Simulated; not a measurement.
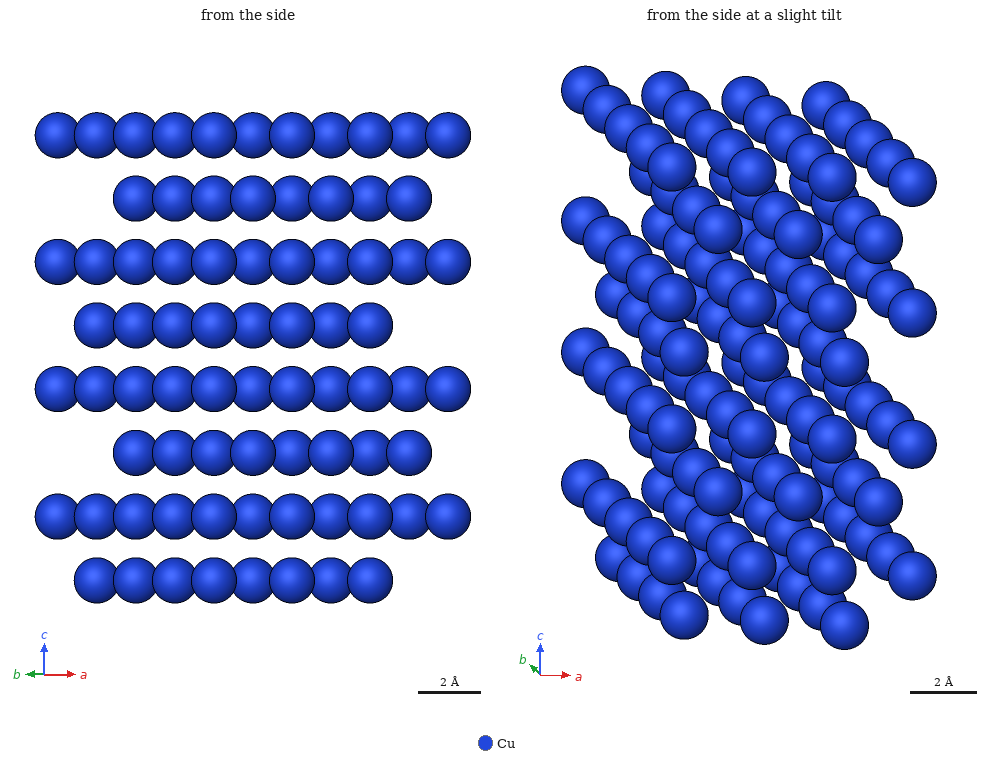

A spheres-only picture of a periodic slab, seen from the side and from the side at a slight tilt. The surface normal points up in side views; the vacuum is left out. 3×4 cells are drawn in the plane, with atoms at the edges repeated.

The cell holds 8 Cu. The slab was cut from bulk Cu (P6_3/mmc).

Q: Estimate the thickness.

A: About 14 Å from the lowest to the highest atom.

Q: Go down through the slab and list the planes.

A: Eight planes: Cu / Cu / Cu / Cu / Cu / Cu / Cu / Cu.

Q: What facet is shown?

A: (0 0 1).

Calculation details: unnamed code, DFT PBEsol, scalar-relativistic, plane waves, PAW; a basis cut at 420 eV, a 12×12×1 mesh of k-points, Gaussian smearing of 0.1 eV, no spin polarisation.

Q: State the work functions.

A: 4.92 eV on both faces.

The structure comes from a structure based on an entry of the Materials Project, from which, or from its relaxed cell, a slab was cut. The atoms were relaxed in a fixed cell with the program, DFT PBEsol, scalar-relativistic, plane waves, PAW, but for four held in place.

A run of the PBEsol relaxation behind this (8 atoms in its input) took 53 s of wall time on 2 threads of Intel Xeon Platinum 8259CL (Skylake/Cascade Lake), with a peak memory of 0.68 GiB. The host was shared with other jobs. The program was a development build.
